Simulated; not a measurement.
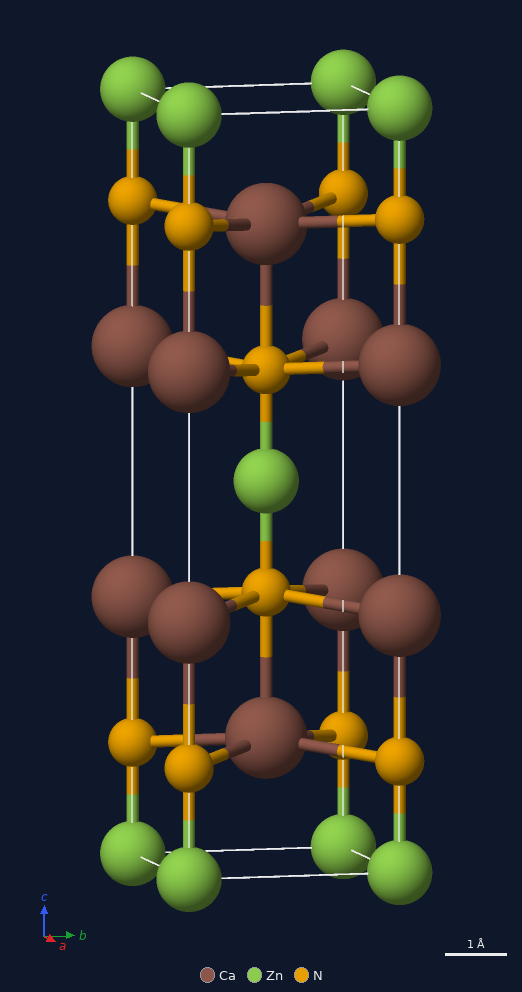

Drawn in the ball-and-stick manner and seen slightly off an axis. The wireframe shows the conventional unit cell.

Question: What ratio of elements does the structure have?

Answer: Ca₂ZnN₂. The cell holds 4 Ca, 2 Zn, 4 N, counting shared atoms by their share.

Question: What are the crystal system and the lattice centring?

Answer: Body-centred tetragonal.

Question: What are the neighbours of N?

Answer: Five Ca and one Zn in a distorted octahedral arrangement (about 2.4 to 2.5 Å to Ca, 1.8 Å to Zn).

Question: What is the coordination of Ca?

Answer: Each Ca has five N in a distorted square pyramidal arrangement at about 2.4 to 2.5 Å.

Question: Does the bonding give isolated units, chains, sheets or a framework?

Answer: With all bonds counted the structure is a three-dimensional framework. Leaving out the bonds to Ca, what remains is separate ZnN2 groups.

The initial geometry was a structure as deposited in the Crystallography Open Database. Earlier steps of the study may have refined or changed the cell and positions. An electronic-structure calculation with the program was run on it.

At this level of theory the cell isn't at rest (stretched, at -7 GPa), so its distances can differ from those at equilibrium, the more so the softer the solid.

Cost: the LDA single point behind this (5 atoms in its input) took 7.8 s (wall time) on one thread (processor not recorded). Command: `dft run input.yaml --threads 1 --pin off --max-ram 1228MiB --backend cpu --events-out ev --progress --plain --runs-dir out`. The program was a development build.
